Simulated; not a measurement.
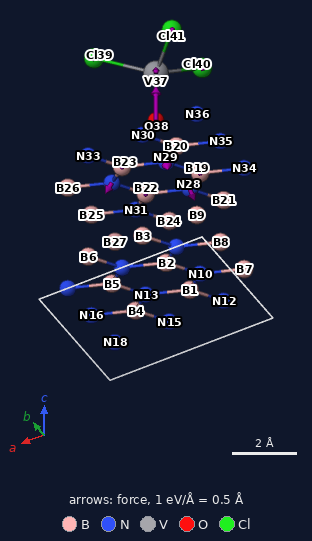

Starting geometry of a slab of composition VB$_{18}$N$_{18}$Cl$_{3}$O (cut from the P6_3/mmc phase) with the computed forces as purple arrows. The picture is a ball-and-stick view of the cell of the calculation, outlined in the plane, without the vacuum (origin shifted), seen from a free direction.

Case: 1 VOCl3 a cell, donor, over a hollow B-N site. The slab is the (0 0 1) face of BN with VOCl3 on it. 18 atoms are held fixed.

Method: DFT PBE+D3(BJ), scalar-relativistic, plane waves, PAW. Settings: plane-wave cutoff 420 eV; k-point mesh 3 × 3 × 1; occupations gaussian; smearing width 0.05 eV; no spin polarisation; dipole correction; atoms relaxed in a fixed cell; force threshold 0.04 eV/Å; at most 100 steps.

Question: Is this structure relaxed? If not, where do the atoms go?

Answer: It isn't relaxed: the largest force vector, on the O atom, is 2.36 eV/Å. The final displacements follow the starting forces only in part (cosine between the two patterns 0.44). The largest move is that of the O atom, 0.79 Å along the normal (+c). Largest moves by element: O 0.79 Å, V 0.78 Å, Cl 0.71 Å, N 0.04 Å, B 0.03 Å. The cell doesn't change. Some distances before and after: O–V 1.580 → 1.568 Å, Cl–V 2.140 → 2.149 Å. After 5 accepted moves (6 points after the start) the energy has fallen by 0.676 eV per cell of the calculation. Largest force component: 2.4 eV/Å at the start, 0.034 eV/Å at the end. 1 step only repeated the SCF at the same geometry.

Limits of the set-up: the periodic images lie only 7.5 Å apart, so the values are limited by the cell's size.

Cost: the PBE+D3(BJ) relaxation behind this (41 atoms in its input) needed 70 s (wall time) on 4 threads of AMD EPYC 9R45 (Zen 5), with a peak memory of 3.3 GiB. The command was `dft run input.yaml --threads 4 --pin off --max-ram 10240MiB --backend cpu --events-out ev --progress --plain --runs-dir out`. The host was shared with other jobs. The program was a development build.
